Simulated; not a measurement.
## Run report: Co, field-gradient calculation

The run: field-gradient calculation of Co (2 atoms in the cell). Method and program: DFT, PBEsol, PAW with the program's default frozen-core files, scalar-relativistic, spin-polarised.

The structure derives from an entry of the Crystallography Open Database. Its volume is 1.06 times that of the source entry. It belongs to a series of runs on one base structure; here: volume scaled by 1.06, PAW files. Figures and captions count atoms from 1; the log counts them from 0 in places.

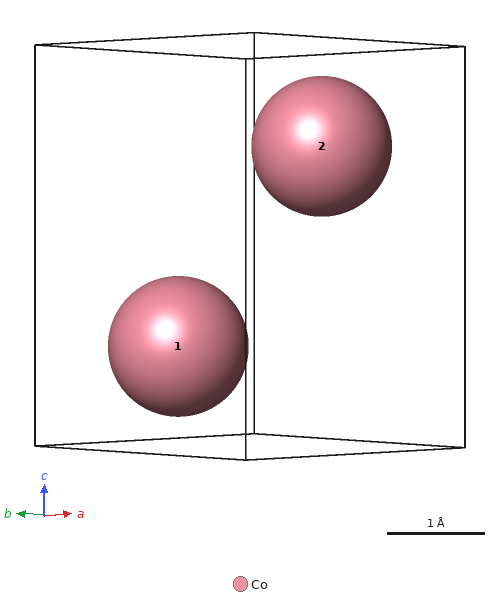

Fig. 1: The structure as given in the input (spheres-only view of the cell of the calculation, seen at an oblique angle; atoms are numbered from 1 in the order of the input).

Summary:

| quantity | value |
| --- | --- |
| outcome | converged |
| space group (tolerance 0.01 Å) | P6₃/mmc (194) |
| electrons treated | 34 |
| free energy | −10185.7244 eV |
| Fermi energy | 16.522 eV |
| net moment of the cell | 3.38 μB |
| integrated absolute moment | 3.72 μB |
| pressure | −24.26 GPa |
| field gradient V_zz (10²¹ V/m²) | Co −0.21, Co −0.21 |
| largest force (length of the vector) | under 0.001 eV/Å |
| hardware | 1 thread of Arm Neoverse V1, 24 GiB of memory available, shared host |
| wall time | 23 s |
| peak memory | 0.5 GiB |

Notes:

The cell is under a tension of 24 GPa at this level, so it is not at its volume of zero pressure.

Input file:
```yaml
crystal:
  lattice:
    - [2.5684055861, 0.0, 0.0]
    - [-1.2842027931, 2.2243044849, 0.0]
    - [0.0, 0.0, 4.1712360565]
  atoms:
    - { symbol: Co, position: [0.3333333333, 0.6666666667, 0.25], spin: 2.0 }
    - { symbol: Co, position: [0.6666666667, 0.3333333333, 0.75], spin: 2.0 }
magnetization:
  spin_polarized: true
kpoints:
  mp_grid: { grid: [19, 19, 10] }
scf:
  occupations: { method: fermi_dirac, width: 0.05 }
hamiltonian:
  xc: pbesol
  pseudopotentials: { kind: paw }
output:
  forces: true
  stress: true
  eigenvalues: true
  efg: { contact_densities: true }
  write_density: true
  write_potential: true
  elf: true
  volumetric_format: npy
```

Launch command:
```bash
dft run input.yaml --threads 1 --pin off --max-ram 3072MiB --backend cpu --events-out ev --progress --plain --runs-dir out
```

The program's output:
```
Engine: dft, aarch64-unknown-linux-gnu
Pseudopotentials: kind: paw
Pseudopotential: Co, paw, valence charge 17, recommended cutoff 420 eV (normal), Co.paw
Functional definition: PBEsol
  exchange = pbesol_x
  correlation = pbesol_c
Crystal: 2 atoms, lattice volume = 23.830 Å³
Basis set: ecut = 420 eV, 463 PW (Γ), exchange–correlation on 36×36×60 points (8 copies of the dense FFT grid, shifted against one another)
Bands: 23, of which v1, the nominal top of the filled ones, is band 17 counted from 1 (16 counted from 0)
Symmetry: 24 space group operations
Space group: P63/mmc (ITA 194), of the structure as read, at distance tolerance 2.9e-5 Å
Magnetic group: BNS 194.263 (UNI 1493), of the structure as read, at distance tolerance 2.9e-5 Å
k-points: 240 of 3610
Non-local potential: Co, projectors of the file, l = 0: 3, l = 1: 2, l = 2: 3, l = 3: 1
PAW form: soft (Blöchl's): semilocal exchange-correlation on the pseudo side does not see the compensation charge
PAW frozen core: Co, regenerated for the run's functional, and the local potential with it (the file was generated under x = pbe(κ = 0.804, μ = 0.2195149727645171), c = pbe(β = 0.06672455060314922))
PAW one-centre angular grid: Co, 590 points (default); XC on 64 Gauss nodes
Initial density: superposition of atomic densities (chi_scale 0.1, normalization cell)
Starting moments: Σ|m| = 4 μB on 2 of 2 sites
Initial wavefunctions: pseudopotential atomic-orbital guess
Functional: x = pbesol(κ = 0.804, μ = 0.12345679012345678), c = pbesol(β = 0.046)
SCF iter   1: F=—  HF=-10185.406455 eV  |F-HF|=—  |Δ(HF+E_count)|=         —  Δρ=8.45e-2 (↑4.66e-2 ↓8.45e-2)  dr2=2.31e0  dr2_m=9.59e-2  M=3.613 μB ∫|m|=3.780 μB  β_m=0.30  ethr=3.10e-3  ⟨swp⟩=5.5  Hψ=41744  notcnv=0
Mixer restart at iter 1: flushing history
preconditioner: auto → none  [metal: Δε(μ)=0.001 eV  Ē_g=8.435 eV  σ=0.050 eV  W_gap=0.01  n_scr=8 (ndim 8)  ℏωp=32.3 eV  f_vac=0.000  D(μ)=1.92/eV (n_scr^D=22)  sad-step TF]
SCF iter   2: F=—  HF=-10184.652744 eV  |F-HF|=—  |Δ(HF+E_count)|=   7.54e-1  Δρ=3.18e-2 (↑1.02e-2 ↓3.18e-2)  dr2=1.52e-1  dr2_m=7.61e-2  M=3.594 μB ∫|m|=3.807 μB  β_m=0.35  ethr=3.10e-3  ⟨swp⟩=2.6  Hψ=20887  notcnv=0  defer=179
SCF iter   3: F=—  HF=-10185.075859 eV  |F-HF|=—  |Δ(HF+E_count)|=   4.23e-1  Δρ=1.45e-2 (↑1.45e-2 ↓6.55e-3)  dr2=1.36e-2  dr2_m=1.84e-2  M=3.505 μB ∫|m|=3.767 μB  β_m=0.51  ethr=4.48e-4  ⟨swp⟩=2.1  Hψ=14863  notcnv=0  defer=179
SCF iter   4: F=—  HF=-10185.530943 eV  |F-HF|=—  |Δ(HF+E_count)|=   4.55e-1  Δρ=1.27e-2 (↑1.27e-2 ↓8.82e-3)  dr2=5.91e-2  dr2_m=3.02e-3  M=3.438 μB ∫|m|=3.738 μB  β_m=0.51  ethr=4.01e-5  ⟨swp⟩=2.3  Hψ=21362  notcnv=0  defer=179
SCF iter   5: F=—  HF=-10185.699293 eV  |F-HF|=—  |Δ(HF+E_count)|=   1.68e-1  Δρ=4.37e-3 (↑4.37e-3 ↓2.65e-3)  dr2=7.42e-3  dr2_m=4.78e-4  M=3.404 μB ∫|m|=3.725 μB  β_m=0.70  ethr=4.01e-5  ⟨swp⟩=2.0  Hψ=22022  notcnv=0  defer=179
SCF iter   6: F=—  HF=-10185.723406 eV  |F-HF|=—  |Δ(HF+E_count)|=   2.41e-2  Δρ=4.82e-4 (↑4.82e-4 ↓3.97e-4)  dr2=6.88e-5  dr2_m=2.33e-5  M=3.384 μB ∫|m|=3.720 μB  β_m=0.85  ethr=2.18e-5  ⟨swp⟩=2.2  Hψ=20804  notcnv=0  defer=156
SCF iter   7: F=—  HF=-10185.724420 eV  |F-HF|=—  |Δ(HF+E_count)|=   1.01e-3  Δρ=1.56e-4 (↑1.56e-4 ↓7.31e-5)  dr2=1.17e-6  dr2_m=2.03e-6  M=3.379 μB ∫|m|=3.719 μB  β_m=0.92  ethr=2.02e-7  ⟨swp⟩=2.0  Hψ=19785  notcnv=0  defer=149
SCF iter   8: F=—  HF=-10185.724425 eV  |F-HF|=—  |Δ(HF+E_count)|=   5.45e-6  Δρ=4.24e-5 (↑1.33e-5 ↓4.24e-5)  dr2=1.54e-7  dr2_m=1.20e-7  M=3.378 μB ∫|m|=3.719 μB  β_m=0.88  ethr=3.44e-9  ⟨swp⟩=1.9  Hψ=13989  notcnv=0  defer=148
SCF iter   9: F=—  HF=-10185.724425 eV  |F-HF|=—  |Δ(HF+E_count)|=   1.66e-8  Δρ=1.01e-5 (↑4.30e-6 ↓1.01e-5)  dr2=4.77e-9  dr2_m=9.03e-9  M=3.378 μB ∫|m|=3.719 μB  β_m=0.94  ethr=4.54e-10  ⟨swp⟩=2.3  Hψ=15062  notcnv=0  defer=148
SCF iter  10: F=-10185.724425 eV  HF=-10185.724425 eV  |F-HF|=1.53e-9  |Δ(HF+E_count)|=   5.36e-9  Δρ=2.25e-6 (↑2.16e-6 ↓2.25e-6)  dr2=2.28e-9  dr2_m=1.99e-11  M=3.378 μB ∫|m|=3.719 μB  ethr=1.40e-11  ⟨swp⟩=5.9  Hψ=60244  notcnv=0
SCF 1 converged in 10 iterations: F = -10185.724425 eV  dr2 = 2.28e-9
  greatest PAW one-centre occupation: 1.001 electrons in one spin orbital (limit 2), on the Co atom at site 1 (counted from 0), in its partial waves of l = 1
```

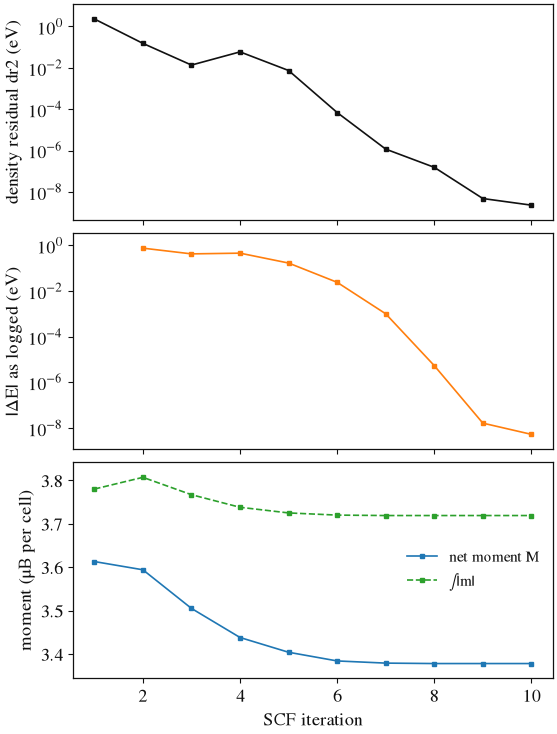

Fig. 2: Convergence of the self-consistent field: density residual dr2, size of the energy change and magnetic moment against the SCF iteration. The residual comes down, with one marked jump up, by a factor of about 4, at step 4. The net moment goes from 3.6 to 3.4 μB per cell.

```
SCF converged after 10 iterations
Magnetization: 3.3783 μB (18.6891 up, 15.3109 down)
Absolute magnetization: 3.7198 μB (∫|ρ↑−ρ↓|, with the PAW one-centre terms)
Spin contamination: 0.0625 ħ² per cell (⟨S²⟩ above its minimum at these occupations)
Per-site moments (μB) at R_I (Å): [(1.7667213817438796, 1.0556055520088476), (1.7667213817438796, 1.0556055520088476)]
Free energy (F): -10185.724425 eV
Harris-Foulkes:  -10185.724425 eV  (|F-HF|=1.53e-9)
Internal energy: -10185.708702 eV  (E = F + TS)
E sigma→0 (E₀):  -10185.716564 eV
Entropy (-TS):   -0.015723 eV (-7.862 meV/atom)
Fermi energy:    16.521896 eV
--- Per-component energies (eV) ---
  E_band       = -555.158008
  E_kinetic    = 901.572305
  E_local      = -5929.175997  (includes V_loc(G=0)·N_el)
  E_nonlocal   = 912.154162
  E_hartree    = 2469.336328
  E_xc         = -313.110828
  E_vxc        = -405.823147  (∫ρ·V_xc dr)
  E_paw        = -2964.610126  (= ΣΔE_a)
  E_vpaw       = -972.562858  (= ΣTr[D̂ρ^β])
  E_aug_tail   = 0.000109  (compensation charges beyond the density's cutoff)
  E_ewald      = -5262.251494
  E_core_change = 0.376838  (= ΣΔE_core)
  E_smearing   = -0.015723  (= −TS)
  E_closure    = -0.000000  (closes the sum)
  Σ components = -10185.724425   (vs F -10185.724425, Δ=0.00e0)
--- Forces (eV/Å), atoms counted from 1 ---
  atom   1  Co    -0.00000000     0.00000000    -0.00000000
  atom   2  Co     0.00000000    -0.00000000     0.00000000
  max |Σ_I F_I| component: 9.25e-18 eV/Å
--- Stress (GPa, compression-positive) ---
      -24.059332      -0.000000       0.000000
       -0.000000     -24.059332       0.000000
        0.000000       0.000000     -24.671239
  P = ⅓ Tr σ = -24.2633 GPa (-242.633 kbar)
--- PAW observables at the nuclei: V_zz in 10²¹ V/m², potentials from the cell's mean, atoms counted from 1 ---
  atom   1  Co V_zz =    -0.208762   η = 0.0000   by run symmetry: allowed
            electrostatic potential = -3390.458527 V   contact ρ = 114442.300373 e/Å³   contact ρ_s (e/Å³): all electrons -3.516396, valence +1.246657
  atom   2  Co V_zz =    -0.208762   η = 0.0000   by run symmetry: allowed
            electrostatic potential = -3390.458527 V   contact ρ = 114442.300373 e/Å³   contact ρ_s (e/Å³): all electrons -3.516396, valence +1.246657
--- Band table (eV; the first three rows and the last of 480) ---
  k-point 0 ↑: bands = ["-79.2291", "-79.1917", "-42.7203", "-42.5155", "-42.5155", "-42.4857", "-42.4811", "-42.4811", "7.9756", "11.7098", "13.9829", "14.0230", "14.0230", "14.2892", "14.2892", "14.6022", "14.6022", "15.5558", "15.5558", "16.2982", "21.9323", "37.5004", "39.0934"]
  k-point 1 ↑: bands = ["-79.2281", "-79.1926", "-42.7147", "-42.5146", "-42.5146", "-42.4915", "-42.4820", "-42.4820", "8.0693", "11.6838", "13.9605", "13.9986", "13.9986", "14.2656", "14.2656", "14.6574", "14.6574", "15.5509", "15.5509", "15.8941", "22.5324", "37.4816", "39.1805"]
  k-point 2 ↑: bands = ["-79.2255", "-79.1953", "-42.6982", "-42.5122", "-42.5122", "-42.5083", "-42.4844", "-42.4844", "8.3469", "11.5751", "13.8985", "13.9532", "13.9532", "14.2024", "14.2024", "14.7920", "14.7920", "15.0602", "15.5306", "15.5306", "23.9810", "37.0841", "37.8283"]
  k-point 239 ↓: bands = ["-77.0519", "-77.0519", "-40.5986", "-40.5986", "-40.5425", "-40.5425", "-40.4417", "-40.4417", "14.1031", "14.1031", "14.4499", "14.4499", "14.9808", "14.9808", "16.4182", "16.4182", "17.5432", "17.5432", "22.0153", "22.0153", "24.1404", "24.1404", "25.7899"]
```

File v_z.tsv:
```
# z_ang	v_es[eV]	v_tot_up[eV]	v_tot_dn[eV]
# format = dft-planar-average/11
# xc	pbesol
# density_cutoff_ev	1680
# datasets	Co=:simpson_from_first_knot:soft:shift=-648408
# lattice	2.568405586	0.000000000	0.000000000
# lattice	-1.284202793	2.224304485	0.000000000
# lattice	0.000000000	0.000000000	4.171236056
# sites	2
# site	27	-0.000000000	1.482869657	1.042809014
# site	27	1.284202793	0.741434828	3.128427042
0.000000	1.671720e1	6.375799e0	5.979748e0
0.139041	1.602475e1	5.508331e0	5.205322e0
0.278082	1.380282e1	2.728508e0	2.629354e0
0.417124	1.021366e1	-1.765267e0	-1.674131e0
0.556165	6.033168e0	-7.056690e0	-6.854686e0
0.695206	2.144230e0	-1.210101e1	-1.186538e1
0.834247	-7.975436e-1	-1.602319e1	-1.578913e1
0.973288	-2.377524e0	-1.817237e1	-1.794534e1
1.112330	-2.377524e0	-1.817237e1	-1.794534e1
1.251371	-7.975436e-1	-1.602319e1	-1.578913e1
1.390412	2.144230e0	-1.210101e1	-1.186538e1
1.529453	6.033168e0	-7.056690e0	-6.854686e0
1.668494	1.021366e1	-1.765267e0	-1.674131e0
1.807536	1.380282e1	2.728508e0	2.629354e0
1.946577	1.602475e1	5.508331e0	5.205322e0
2.085618	1.671720e1	6.375799e0	5.979748e0
2.224659	1.602475e1	5.508331e0	5.205322e0
2.363700	1.380282e1	2.728508e0	2.629354e0
2.502742	1.021366e1	-1.765267e0	-1.674131e0
2.641783	6.033168e0	-7.056690e0	-6.854686e0
2.780824	2.144230e0	-1.210101e1	-1.186538e1
2.919865	-7.975436e-1	-1.602319e1	-1.578913e1
3.058906	-2.377524e0	-1.817237e1	-1.794534e1
3.197948	-2.377524e0	-1.817237e1	-1.794534e1
3.336989	-7.975436e-1	-1.602319e1	-1.578913e1
3.476030	2.144230e0	-1.210101e1	-1.186538e1
3.615071	6.033168e0	-7.056690e0	-6.854686e0
3.754112	1.021366e1	-1.765267e0	-1.674131e0
3.893154	1.380282e1	2.728508e0	2.629354e0
4.032195	1.602475e1	5.508331e0	5.205322e0
```

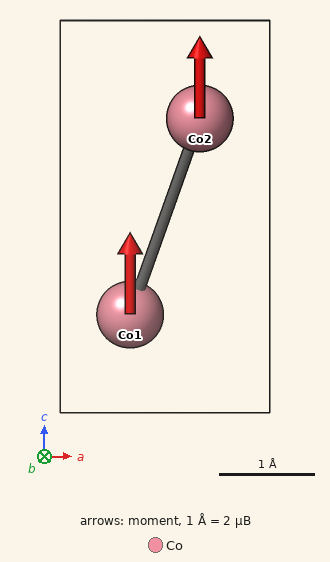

Fig. 3: Magnetic moments of the sites as red arrows (ball-and-stick view of the cell of the calculation, along the b axis; atoms are numbered from 1 in the order of the input); small moments hardly show. The run is collinear, so the axis drawn is arbitrary. Site moments: Co1, Co2 (1.77 μB). They are counted near the atoms and needn't add up to the moment of the cell.

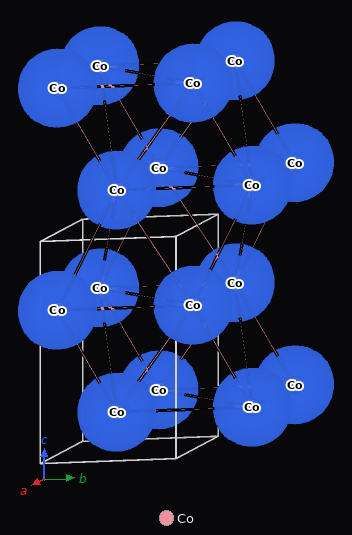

Fig. 4: Isosurfaces of the magnetisation density (up minus down) at +0.2 (blue) and −0.2 e/Å³ (red), seen slightly off an axis. Sticks mark near contacts. The outline is the cell set on symmetry axes. The cell of the calculation (2 atoms) carries 3.4 μB net. Only one sign reaches the isovalue. In a PAW calculation such maps are meaningful between the atoms, not at the nuclei.

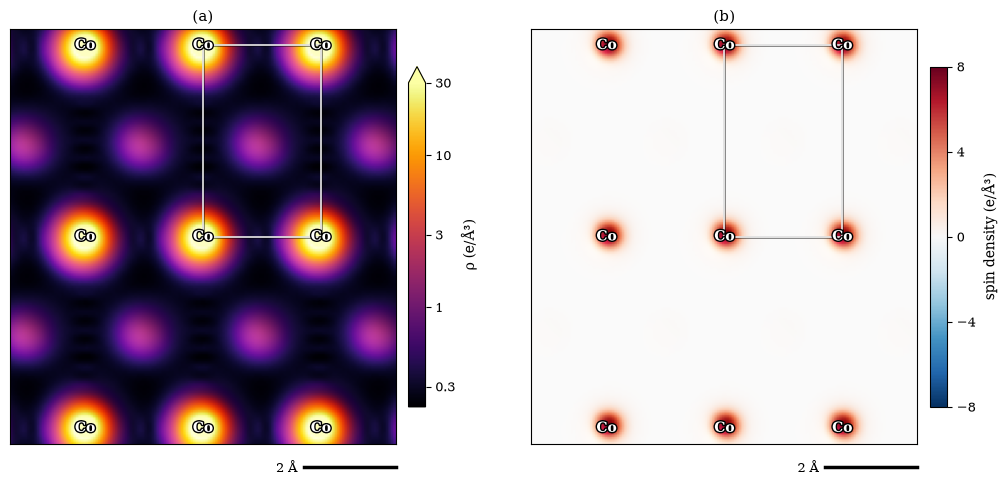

Fig. 5: (a) valence electron density; (b) spin density on the (100) plane of the conventional cell. Co–Co (2.57 Å): ρ at the midpoint is about 0.32 e/Å³, with its minimum of 0.29 e/Å³ about 1.4 Å from Co. Away from the nuclei the density in this plane falls to 0.22 e/Å³ at its lowest. The cell of the calculation (2 atoms) carries 3.4 μB net.

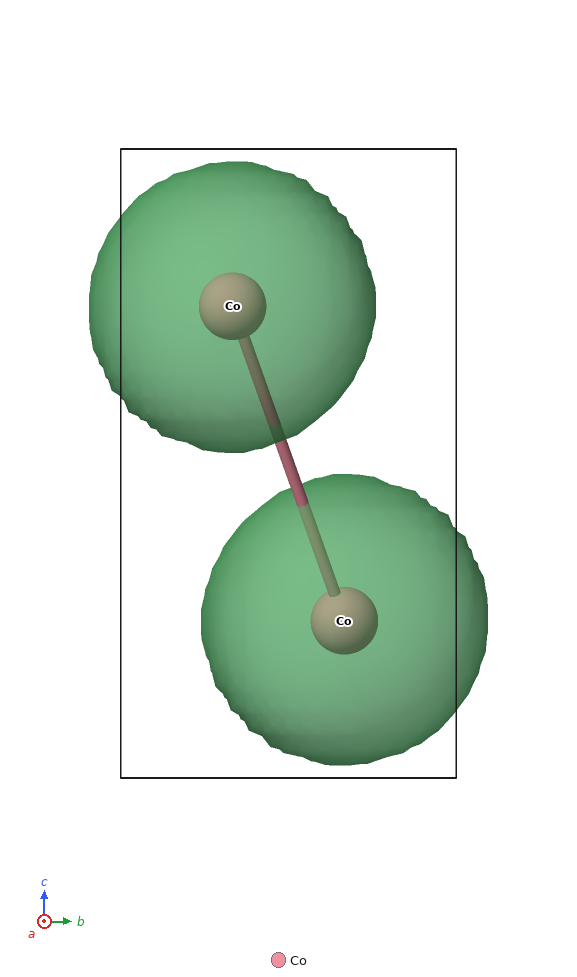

Fig. 6: Isosurface of the valence charge density (pseudo) at 0.5 e/Å³ (green), seen along the a axis. Sticks mark near contacts. The outline is the cell set on symmetry axes. At this value the density breaks into separate islands; it holds about 85 % of the electrons treated as valence (semicore included). It is pinched off along the Co–Co (2.56 Å) contacts. On the grid the lowest density along these lines, outside the cores, is 0.3 e/Å³ (Co–Co, 2.56 Å).
